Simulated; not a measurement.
**Geometry relaxation, with input and output: Ti$_{16}$O$_{33}$ (part 3 of 3)**

Continued. System: Ti$_{16}$O$_{33}$ (defect cell, 49 atoms in the cell). Method: DFT PBE, scalar-relativistic, plane waves, PAW, spin-polarised; cutoff 420 eV, 2×2×2 k-mesh, Gaussian smearing of 0.05 eV, collinear spins. The structure derives from a Materials Project entry.

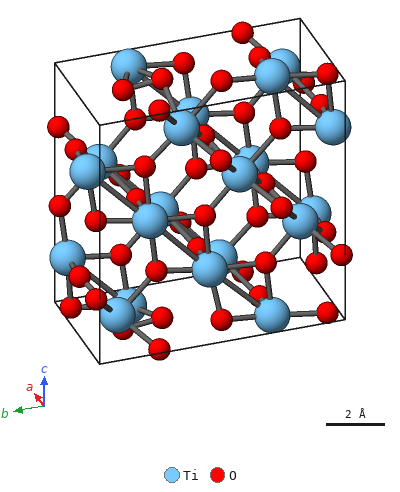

**Figure 1.** The geometry at step 20 of the log (ball-and-stick view of the cell of the calculation, seen at an oblique angle).

## Output, continued
```
--- Forces (eV/Å), atoms counted from 1 ---
  atom   1  Ti     0.00561107    -0.01342168    -0.01715249
  atom   2  Ti     0.01296440    -0.00055328    -0.00592086
  atom   3  Ti    -0.00689425    -0.01194496     0.01002582
  atom   4  Ti    -0.00005062     0.00762289    -0.00451920
  atom   5  Ti     0.00623460     0.00873255    -0.04504831
  atom   6  Ti    -0.00426063     0.00014393    -0.02350207
  atom   7  Ti     0.00618432     0.01868239     0.00679472
  atom   8  Ti    -0.00920448    -0.00268102    -0.00001845
  atom   9  Ti     0.00013191     0.02147553    -0.01083507
  atom  10  Ti     0.00335826    -0.00222230     0.01023267
  atom  11  Ti     0.01492653     0.01086127     0.00005102
  atom  12  Ti    -0.00535379     0.01279157    -0.00234924
  atom  13  Ti    -0.00627235     0.00714404     0.00991924
  atom  14  Ti    -0.00982384    -0.02425384     0.01423575
  atom  15  Ti    -0.01438936     0.01209699     0.00971224
  atom  16  Ti    -0.00986237     0.00797724    -0.00142974
  atom  17  O     -0.00010972    -0.00238022     0.02043112
  atom  18  O     -0.00014813     0.00159892     0.00799463
  atom  19  O     -0.00571219     0.00082002     0.01253228
  atom  20  O      0.00330487    -0.00084878    -0.00507440
  atom  21  O      0.00594615    -0.00175831     0.00385555
  atom  22  O      0.00953975     0.00552603     0.00315617
  atom  23  O      0.00678522    -0.00060739     0.00032231
  atom  24  O     -0.00782231    -0.01599749    -0.00508452
  atom  25  O      0.00362635    -0.00180009     0.01751651
  atom  26  O      0.00583675     0.00296942     0.00837683
  atom  27  O     -0.00776536     0.00136786     0.00552053
  atom  28  O     -0.00240184     0.00052675    -0.00381208
  atom  29  O      0.01897872    -0.00925338     0.00120056
  atom  30  O     -0.00700708     0.00474541    -0.00055496
  atom  31  O     -0.00399935    -0.00974894    -0.00255475
  atom  32  O     -0.00484941     0.00250824     0.00072960
  atom  33  O     -0.00545797     0.00096275    -0.00466914
  atom  34  O      0.01357140     0.00213753    -0.00591774
  atom  35  O     -0.00107490     0.00634158     0.00376887
  atom  36  O      0.00211432    -0.00529339     0.00106225
  atom  37  O     -0.00558439    -0.00505393     0.00127987
  atom  38  O      0.00183552     0.01645256    -0.00242426
  atom  39  O      0.00988979    -0.02530053     0.00418173
  atom  40  O      0.00618258     0.00061903     0.00098541
  atom  41  O     -0.00659215     0.00680030     0.00532882
  atom  42  O     -0.02866922    -0.00558222     0.01017037
  atom  43  O      0.00030715    -0.00024678    -0.00488150
  atom  44  O     -0.00382330    -0.00338795    -0.01526856
  atom  45  O     -0.00237704     0.00231872    -0.00864618
  atom  46  O      0.00708544    -0.00177069     0.01165943
  atom  47  O      0.00211055    -0.00466607    -0.00822553
  atom  48  O      0.00774453     0.00311979    -0.00338120
  atom  49  O      0.00519203    -0.01758689     0.00021628
  max |Σ_I F_I| component: 4.38e-5 eV/Å
--- Relaxed structure (20 steps of the walk, 17 accepted, 0 SCFs on fresh bases) ---
  F+E_penalty+E_count = -58781.35642749 eV   max|allowed force component| = 4.505e-2 eV/Å
  atoms:
    - { symbol: Ti, position: [0.7432839833841497, 0.6149982344289762, 0.38072503669300944] }
    - { symbol: Ti, position: [0.23413016515665572, 0.622570184707816, 0.857410015267229] }
    - { symbol: Ti, position: [0.2584454176808453, 0.13455169501307562, 0.36987742645287525] }
    - { symbol: Ti, position: [0.7627235288803715, 0.11565237230242909, 0.8812784697617123] }
    - { symbol: Ti, position: [0.21568045880733466, 0.8873093019089375, 0.1276652146200119] }
    - { symbol: Ti, position: [0.7308288991742571, 0.8677028925619689, 0.6304510913906497] }
    - { symbol: Ti, position: [0.7729570547056679, 0.36984970807456624, 0.12716287833194145] }
    - { symbol: Ti, position: [0.2619486401836428, 0.38054003871570363, 0.6114393468872926] }
    - { symbol: Ti, position: [0.7329422393798887, -0.004291967548457551, 0.2526909492259252] }
    - { symbol: Ti, position: [0.24171454146119242, 0.004535895162822323, 0.7437503038560083] }
    - { symbol: Ti, position: [0.2602497427996471, 0.5040353443803128, 0.23669725704134917] }
    - { symbol: Ti, position: [0.7467933769984254, 0.4896385168690127, 0.754414523499664] }
    - { symbol: Ti, position: [0.2707679565543782, 0.24726576990547217, -0.005668676313895948] }
    - { symbol: Ti, position: [0.7651951029337266, 0.2426197749709855, 0.5008930029977307] }
    - { symbol: Ti, position: [0.7468041747684357, 0.7437537188112551, 0.0023608166798788077] }
    - { symbol: Ti, position: [0.23072002274581185, 0.7519784935747608, 0.49387505807235443] }
    - { symbol: O, position: [0.0525962856123477, 1.0044049137379452, 0.25796125680668663] }
    - { symbol: O, position: [0.55456723581512, 0.9951505074701084, 0.7523152546645926] }
    - { symbol: O, position: [0.5568422788915192, 0.49711190921227455, 0.24577311217557388] }
    - { symbol: O, position: [0.05935832788553553, 0.49478433742236216, 0.7423192541702699] }
    - { symbol: O, position: [0.7472971263897576, 0.02480626026464261, 0.47157301047129146] }
    - { symbol: O, position: [0.23203560064322548, 0.029246828504837286, 0.9735683787154721] }
    - { symbol: O, position: [0.25335827418980283, 0.5252334343537278, 0.4675285994456079] }
    - { symbol: O, position: [0.7789820014727064, 0.5147539232599527, 0.9662032007989776] }
    - { symbol: O, position: [0.060247871737888974, 0.7450445745387256, -0.0015660821499681177] }
    - { symbol: O, position: [0.5553380666136708, 0.7462174732747779, 0.4981262746609465] }
    - { symbol: O, position: [0.5570306303139217, 0.24587677469591046, -0.0019598321457574286] }
    - { symbol: O, position: [0.057623537577311874, 0.24780645188246195, 0.49947454486058407] }
    - { symbol: O, position: [0.7515038155467151, 0.21924900161385852, 0.2771670867085407] }
    - { symbol: O, position: [0.2527988305463224, 0.2170173203376906, 0.7750878972734788] }
    - { symbol: O, position: [0.24763469017252437, 0.7229787572407541, 0.274122586792903] }
    - { symbol: O, position: [0.7484189762134787, 0.7174801170270254, 0.7774217725637443] }
    - { symbol: O, position: [0.25525890143526103, 0.27679462855549886, 0.2235858150804706] }
    - { symbol: O, position: [0.7543736684158593, 0.2736669498835008, 0.7202316800578047] }
    - { symbol: O, position: [0.7499068023648953, 0.7763993077387994, 0.21985108581878338] }
    - { symbol: O, position: [0.24813276975885007, 0.7709774937908395, 0.7192039703115846] }
    - { symbol: O, position: [0.23116042989248825, 0.4602007717973575, 0.024802262680212406] }
    - { symbol: O, position: [0.7513218769521222, 0.4684980355450521, 0.5248204673839493] }
    - { symbol: O, position: [0.7741039591277222, 0.9749935738829096, 0.030369466904277553] }
    - { symbol: O, position: [0.2513101619146511, 0.9690419673774068, 0.5282515135240585] }
    - { symbol: O, position: [0.944336295819529, 0.7468320970999195, 0.497715031869075] }
    - { symbol: O, position: [0.4612594075658343, 0.8199525638112986, 0.9935337316499859] }
    - { symbol: O, position: [0.44805976520635193, 0.2476567588499984, 0.49931161955687575] }
    - { symbol: O, position: [0.944600258818999, 0.24458981062107493, 0.9997398027124371] }
    - { symbol: O, position: [0.9464201405007502, 0.49795905551728814, 0.25149033735127235] }
    - { symbol: O, position: [0.4469632982036031, 0.4927307661222338, 0.745185822910521] }
    - { symbol: O, position: [0.44115769961273915, 0.000554419899731845, 0.2509915559607939] }
    - { symbol: O, position: [0.9440728362531469, -0.0049739362208544025, 0.7452980885072013] }
    - { symbol: O, position: [0.4665505830209223, 0.6599208862512543, 1.0086947609440176] }
--- Löwdin populations: 49 sites ---
  site symbol       q [e]    m [muB]
     0     Ti     10.6266     0.0000
     1     Ti     10.6521     0.0000
     2     Ti     10.6428     0.0000
     3     Ti     10.6316    -0.0000
     4     Ti     10.6512    -0.0000
     5     Ti     10.6305    -0.0000
     6     Ti     10.6350     0.0000
     7     Ti     10.6423    -0.0000
     8     Ti     10.6293    -0.0000
     9     Ti     10.6295     0.0000
    10     Ti     10.6243     0.0000
    11     Ti     10.6309    -0.0000
    12     Ti     10.6468     0.0000
    13     Ti     10.6255    -0.0000
    14     Ti     10.6687     0.0000
    15     Ti     10.6275     0.0000
    16      O      6.6110    -0.0000
    17      O      6.6497    -0.0000
    18      O      6.6517    -0.0000
    19      O      6.6131     0.0000
    20      O      6.6403     0.0000
    21      O      6.6468    -0.0000
    22      O      6.6514    -0.0000
    23      O      6.6292    -0.0000
    24      O      6.6539    -0.0000
    25      O      6.6462     0.0000
    26      O      6.6574     0.0000
    27      O      6.6401    -0.0000
    28      O      6.6557    -0.0000
    29      O      6.6296     0.0000
    30      O      6.6541     0.0000
    31      O      6.6669     0.0000
    32      O      6.6467    -0.0000
    33      O      6.6419     0.0000
    34      O      6.6538    -0.0000
    35      O      6.6532    -0.0000
    36      O      6.6188     0.0000
    37      O      6.6527     0.0000
    38      O      6.6416     0.0000
    39      O      6.6392     0.0000
    40      O      6.6447     0.0000
    41      O      6.3121     0.0000
    42      O      6.6356    -0.0000
    43      O      6.6133    -0.0000
    44      O      6.6414     0.0000
    45      O      6.6382     0.0000
    46      O      6.6350     0.0000
    47      O      6.6481    -0.0000
    48      O      6.2939    -0.0000
  spilling = 0.003328 (of n_electrons = 390.000000)
settings of this run that can trade accuracy for cost: output.eigenvalues: false. Do not mix this run's numbers with those of runs without the same settings; the input reference describes each key
```

## Trajectory as extended XYZ (Å, eV, eV/Å), 2 of the 20 frames kept, from step=1 to step=20
```
49
Lattice="0.0000 0.0000 6.5748 5.9463 -6.5747 0.0000 5.9463 6.5747 0.0000" Properties=species:S:1:pos:R:3:forces:R:3 step=1 energy=-58776.29845
Ti    5.9463   -1.6437    4.9624   -0.0749   0.2687   0.0058
Ti    8.9366    1.6758    1.6739   -1.2517  -1.8871  -5.4562
Ti    2.9732    1.6437    1.6750    0.3008  -0.0546   0.0453
Ti    5.9463    4.9311    4.9624    0.1659  -0.6154   0.0340
Ti    5.9463   -4.9311    1.6124    0.8084   0.0673  -0.9780
Ti    8.9195   -1.6437    4.8998   -0.0548  -0.2091   0.0593
Ti    2.9831   -1.6590    4.9068   -0.0676  -0.3484   0.0716
Ti    5.9463    1.6437    1.6124   -0.3181   0.0219  -0.7091
Ti    1.4866    1.6437    4.9311    0.6348   0.0676  -0.0446
Ti    4.4597    4.9311    1.6437   -0.2365   0.0070  -0.0475
Ti    4.4597   -1.6437    1.6437   -0.3129  -0.0829   0.0303
Ti    7.4678    1.6245    4.9473   -0.9311  -0.1732   1.3510
Ti    1.4866   -1.6437    1.6437    0.3387  -0.2550   0.0423
Ti    4.4597    1.6437    4.9311    0.2534  -0.0591  -0.0188
Ti    4.4867   -4.9639    4.9307    0.2376  -0.0582   1.8085
Ti    7.4329   -1.6437    1.6437    0.1640   0.1911  -0.0453
O     7.4320   -4.9311    0.3611   -0.3015   0.0391   0.1193
O    10.4052   -1.6437    3.6485   -0.0183   0.0883   0.1201
O     4.4812   -1.6380    3.6246   -0.1273  -0.0871   0.4310
O     7.4320    1.6437    0.3611   -0.5090   0.0196  -0.4160
O     2.9732    2.9264    4.9336   -0.1508  -0.0294  -0.0099
O     5.9463    6.2138    1.6462   -0.0942   0.2698   0.0731
O     5.9463   -0.3610    1.6462    0.1509   0.0061  -0.0182
O     8.9251    2.9224    4.9340    0.0404   3.6430   5.7500
O     4.4606   -4.9311    0.3611    0.7995  -0.0208  -0.4786
O     7.4338   -1.6437    3.6485    0.0987   0.0125   0.0401
O     1.5041   -1.6268    3.6242   -0.1660  -0.1026   0.3839
O     4.4606    1.6437    0.3611   -0.0836   0.0344   0.0750
O     2.9732    0.3610    4.9336   -0.1172   0.2137   0.0258
O     5.9463    3.6483    1.6462    0.0689   0.0478  -0.0044
O     5.9463   -2.9264    1.6462    0.0940  -0.1073  -0.0348
O     8.9049    0.3605    4.9586    0.3700  -0.5643   0.1837
O     2.9732   -0.3610    1.6412   -0.0076   0.0113  -0.0360
O     5.9463    2.9264    4.9286    0.0936   0.0556  -0.0445
O     5.9463   -3.6483    4.9286   -0.2140  -0.3360  -0.0487
O     8.9418   -0.3628    1.6253   -0.1351  -0.2925   0.2523
O     2.9895   -2.9467    1.6695   -0.1108   2.3459  -1.7265
O     5.9463    0.3610    4.9286    0.0555   0.0492   0.0048
O     5.9463   -6.2138    4.9286   -0.1848   0.1775  -0.1112
O     8.9195   -2.9264    1.6412   -0.0261  -0.0212   0.0219
O     7.4320   -1.6437    6.2137   -0.0039  -0.0456  -0.0724
O    10.3994    1.6900    2.9219    5.0773  -0.4996   0.5800
O     4.4589    1.6437    2.9263   -0.1582   0.0115  -0.0548
O     7.4320    4.9311    6.2137   -0.1497   0.0717  -0.2640
O     4.4606   -1.6437    6.2137    0.1760   0.0238  -0.2664
O     7.3882    1.6239    2.9205   -4.2838  -0.4155   0.0962
O     1.4875    1.6437    2.9263   -0.1348  -0.0008   0.0140
O     4.4606    4.9310    6.2137    0.1202   0.0204  -0.2007
O     8.9255    2.1663    3.2852    0.1754  -1.5000  -0.5337
49
Lattice="0.0000 0.0000 6.5748 5.9463 -6.5747 0.0000 5.9463 6.5747 0.0000" Properties=species:S:1:pos:R:3:forces:R:3 step=20 energy=-58781.35643
Ti    5.9209   -1.5403    4.8869    0.0056  -0.0134  -0.0172
Ti    8.8004    1.5440    1.5394    0.0130  -0.0006  -0.0059
Ti    2.9995    1.5472    1.6992   -0.0069  -0.0119   0.0100
Ti    5.9281    5.0338    5.0148   -0.0001   0.0076  -0.0045
Ti    6.0354   -4.9945    1.4181    0.0062   0.0087  -0.0450
Ti    8.9085   -1.5599    4.8051   -0.0043   0.0001  -0.0235
Ti    2.9554   -1.5956    5.0820    0.0062   0.0187   0.0068
Ti    5.8986    1.5181    1.7223   -0.0092  -0.0027   0.0000
Ti    1.4771    1.6896    4.8190    0.0001   0.0215  -0.0108
Ti    4.4495    4.8601    1.5892    0.0034  -0.0022   0.0102
Ti    4.4046   -1.7577    1.7111    0.0149   0.0109   0.0001
Ti    7.3975    1.7408    4.9100   -0.0054   0.0128  -0.0023
Ti    1.4366   -1.6630    1.7802   -0.0063   0.0071   0.0099
Ti    4.4212    1.6981    5.0310   -0.0098  -0.0243   0.0142
Ti    4.4366   -4.8745    4.9101   -0.0144   0.0121   0.0097
Ti    7.4082   -1.6970    1.5169   -0.0099   0.0080  -0.0014
O     7.5064   -4.9077    0.3458   -0.0001  -0.0024   0.0204
O    10.3910   -1.5966    3.6462   -0.0001   0.0016   0.0080
O     4.4174   -1.6525    3.6611   -0.0057   0.0008   0.0125
O     7.3562    1.6275    0.3903    0.0033  -0.0008  -0.0051
O     2.9516    2.9374    4.9133    0.0059  -0.0018   0.0039
O     5.9631    6.2087    1.5256    0.0095   0.0055   0.0032
O     5.9033   -0.3794    1.6658    0.0068  -0.0006   0.0003
O     8.8062    2.9682    5.1217   -0.0078  -0.0160  -0.0051
O     4.4210   -4.9088    0.3961    0.0036  -0.0018   0.0175
O     7.3993   -1.6311    3.6512    0.0058   0.0030   0.0084
O     1.4504   -1.6295    3.6624   -0.0078   0.0014   0.0055
O     4.4436    1.6547    0.3789   -0.0024   0.0005  -0.0038
O     2.9518    0.3808    4.9410    0.0190  -0.0093   0.0012
O     5.8994    3.6692    1.6621   -0.0070   0.0047  -0.0006
O     5.9291   -2.9511    1.6281   -0.0040  -0.0097  -0.0026
O     8.8892    0.3941    4.9207   -0.0048   0.0025   0.0007
O     2.9754   -0.3498    1.6783   -0.0055   0.0010  -0.0047
O     5.9100    2.9360    4.9599    0.0136   0.0021  -0.0059
O     5.9240   -3.6592    4.9305   -0.0011   0.0063   0.0038
O     8.8611   -0.3404    1.6314    0.0021  -0.0053   0.0011
O     2.8840   -2.8626    1.5198   -0.0056  -0.0051   0.0013
O     5.9066    0.3703    4.9398    0.0018   0.0165  -0.0024
O     5.9782   -6.2107    5.0896    0.0099  -0.0253   0.0042
O     8.9034   -2.8981    1.6523    0.0062   0.0006   0.0010
O     7.4005   -1.6379    6.2088   -0.0066   0.0068   0.0053
O    10.7836    1.1413    3.0327   -0.0287  -0.0056   0.0102
O     4.4417    1.6546    2.9459    0.0003  -0.0002  -0.0049
O     7.3992    4.9649    6.2106   -0.0038  -0.0034  -0.0153
O     4.4565   -1.6205    6.2225   -0.0024   0.0023  -0.0086
O     7.3610    1.6598    2.9387    0.0071  -0.0018   0.0117
O     1.4958    1.6466    2.9005    0.0021  -0.0047  -0.0082
O     4.4022    4.9328    6.2071    0.0077   0.0031  -0.0034
O     9.9221    2.2931    3.0675    0.0052  -0.0176   0.0002
```

## Summary

| quantity | value |
| --- | --- |
| outcome | converged |
| electrons treated | 390 |
| free energy | −58781.3564 eV |
| Fermi energy | 9.840 eV |
| net moment of the cell | 0.00 μB |
| integrated absolute moment | 0.00 μB |
| final volume | 514.09 Å³ |
| largest force (length of the vector) at the end | 0.046 eV/Å |
| wall time | 18 min (CPU time 73 min) |
| peak memory | 3.5 GiB |

## Remarks

The program warns: starting moments were lost or changed.

Hardware: 4 threads of Arm Neoverse V2. The host was shared, and the program was a development build.
